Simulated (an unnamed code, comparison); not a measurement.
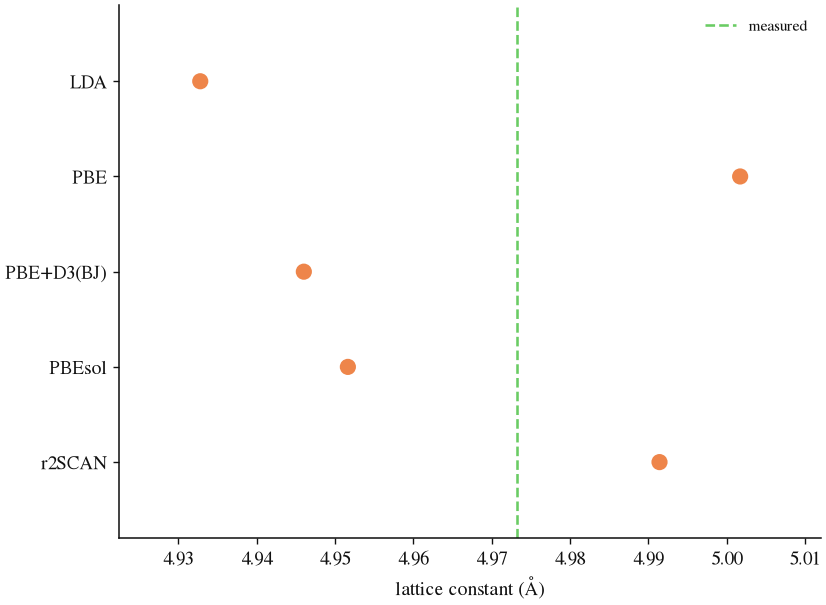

Figure. Lattice constant c (Cmc2_1, standard setting) by several levels of theory beside the measured value for WP₂ (beta, orthorhombic), space group Cmc2_1 (No. 36).

The measurement: literature crystal structure cited by the paper.

Settings: LDA: 420 eV, k mesh 12×12×8, own relaxed cell; PBE: 420 eV, k mesh 12×12×8, own relaxed cell; PBE+D3(BJ): 420 eV, k mesh 12×12×8, own relaxed cell; PBEsol: 420 eV, k mesh 12×12×8, own relaxed cell; r2SCAN: 500 eV, k mesh 12×12×8, own relaxed cell.

The measured value is 4.9732 Å. About equally near: r2SCAN; PBEsol. From nearest to farthest: r2SCAN 4.991 (+0.4 %); PBEsol 4.952 (−0.4 %); PBE+D3(BJ) 4.946 (−0.5 %); PBE 5.002 (+0.6 %); LDA 4.933 (−0.8 %) (values in Å). The measurement lies within the span of the levels: LDA falls short and PBE overshoots, the usual pattern of over- and underbinding.

Computed with the unnamed code: density functional and related methods for the ideal system with static nuclei, beside a published experiment.

Keep in mind: measured value quoted from an earlier experiment; about the measurement: literature crystal-structure value cited from ref. 38, not measured on these crystals; temperature not stated; about the measurement and the calculation: same lattice constant in the same Cmc2_1 setting; the measured value is a literature one of unstated temperature, the computed one is for static nuclei; runs made as convergence tests (coarser mesh, lower cutoff, thinner slab) are left out here.

Notes kept with the whole set of runs made for this paper; some concern runs or levels that aren't shown here:
- Warning in the output of PBE, cutoff lowered to 240 eV probe on 6×6×4, PBE, cutoff lowered to 240 eV relax on 12×12×8, PBE, cutoff lowered to 240 eV tightm on 12×12×8: Warning: basis.ecutwfc = 240 eV is below the records' recommended 420 eV, and the density's cutoff is lower with it unless basis.ecutrho_ratio is high enough to keep the records' density cutoff: compare with a run at a higher cutoff
- Some levels began from another cell of the same structure; their results are brought to the same axes.
- Cells, moduli and phonons were computed without spin-orbit coupling.
- The levels marked 'coarse k mesh' or 'cutoff lowered' are unconverged on purpose, to show what the saving costs.
- The runs used are flagged as follows: the cutoff lies below the one recommended for the datasets (PBE, cutoff lowered to 240 eV probe on 6×6×4, PBE, cutoff lowered to 240 eV relax on 12×12×8, PBE, cutoff lowered to 240 eV tightm on 12×12×8).
- The levels differ in their occupations: smearing of 0.15 eV for PBE, coarse k mesh, PBE, cutoff lowered to 240 eV, PBE, PBEsol; smearing of 0.1 eV for LDA, PBE+D3(BJ), r2SCAN.

Wall times with 6 atoms in the input, where recorded: PBEsol single point, 4.7 s on 2 threads; PBE single point (2 runs), 4.3 to 5.3 s each on one thread; PBE+D3(BJ) cell relaxation, 39 s on 4 threads; LDA cell relaxation, 42 s on 4 threads; PBE cell relaxation (5 runs), 33 s to 8.9 min each on 1 to 4 threads; PBEsol cell relaxation (2 runs), 2 to 4 min each on 2 to 4 threads; r2SCAN cell relaxation, 4.4 min on 4 threads. They ran on various Arm Neoverse and Intel Xeon processors. Launch command of the longest: `dft run input.yaml --threads 1 --pin off --max-ram 2560MiB --backend cpu --events-out ev --progress --plain --runs-dir out`. Each time covers all that its run computed. The hosts were shared with other jobs. The unnamed code was a development build.
